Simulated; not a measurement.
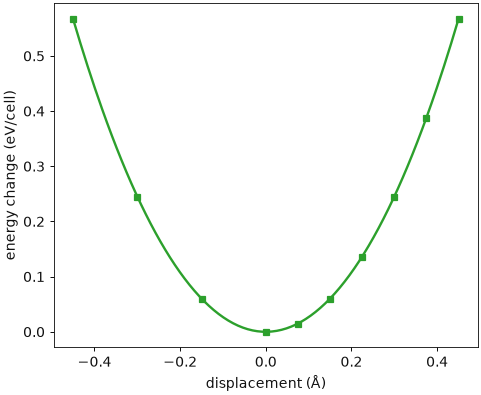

The picture above shows the energy change against displacement for Al, space group Fm-3m (No. 225).

Starting cell:
```yaml
crystal:
  lattice:
    - [-3.98273, 3.98273, 0.00000]
    - [-3.98273, 0.00000, 3.98273]
    - [0.00000, 3.98273, 3.98273]
  atoms:
    - { symbol: Al, position: [0.00000, 0.00000, 0.00000] }
    - { symbol: Al, position: [0.50000, 0.00000, 0.00000] }
    - { symbol: Al, position: [0.00000, 0.50000, 0.00000] }
    - { symbol: Al, position: [0.00000, 0.00000, 0.50000] }
    - { symbol: Al, position: [0.50000, 0.50000, 0.00000] }
    - { symbol: Al, position: [0.50000, 0.00000, 0.50000] }
    - { symbol: Al, position: [0.00000, 0.50000, 0.50000] }
    - { symbol: Al, position: [0.50000, 0.50000, 0.50000] }
```

How it was computed, with an electronic-structure code: one atom of a crystal moved along a line, all else fixed, by plane-wave density functional theory with PAW datasets, free energies less that of the undisturbed cell, pressure positive in compression; scalar-relativistic. Level: PBE with D3(BJ), no spin polarisation.

- wave cutoff: 420 eV
- k mesh: 14×14×14
- occupations: Gaussian
- smearing width: 0.15 eV
- k shift: (0, 0, 0) (mesh steps)
- start: relaxed
- moved atom: 1
- direction: (1, 0, 0) (Cartesian unit vector)

The points at displacement −0.3, 0.15 and 0.45 follow from computed ones by symmetry.

From this curve and the settings, what does the calculation give for the force along the direction (sum over moved atoms) and pressure at the same points?

The force along the direction (sum over moved atoms) falls from 2.64 eV/Å at displacement −0.450 Å to −2.64 eV/Å at 0.450 Å, and changes sign near 0.00 Å. The pressure goes from 2.220 GPa at displacement −0.450 Å to 2.220 GPa at 0.450 Å, not monotonically, with a low of −0.008 GPa at 0.000 Å.

```csv
displacement (Å),force along the direction (sum over moved atoms) (eV/Å),pressure (GPa)
-0.450,2.64,2.220
-0.300,1.67,0.984
-0.150,0.81,0.240
0.000,0.00,-0.008
0.075,-0.40,0.054
0.150,-0.81,0.240
0.225,-1.23,0.550
0.300,-1.67,0.984
0.375,-2.14,1.541
0.450,-2.64,2.220
```

Timing: 7 of the runs behind this (PBE+D3(BJ) single point; inputs of 8 atoms) took 4.5 to 16 s of wall time each (median 12 s), on one thread of AMD EPYC 9R45 (Zen 5). Launch command: `dft run input.yaml --threads 1 --pin off --max-ram 2560MiB --backend cpu --events-out ev --progress --plain --runs-dir out`. The hosts were shared with other jobs. The program was a development build.
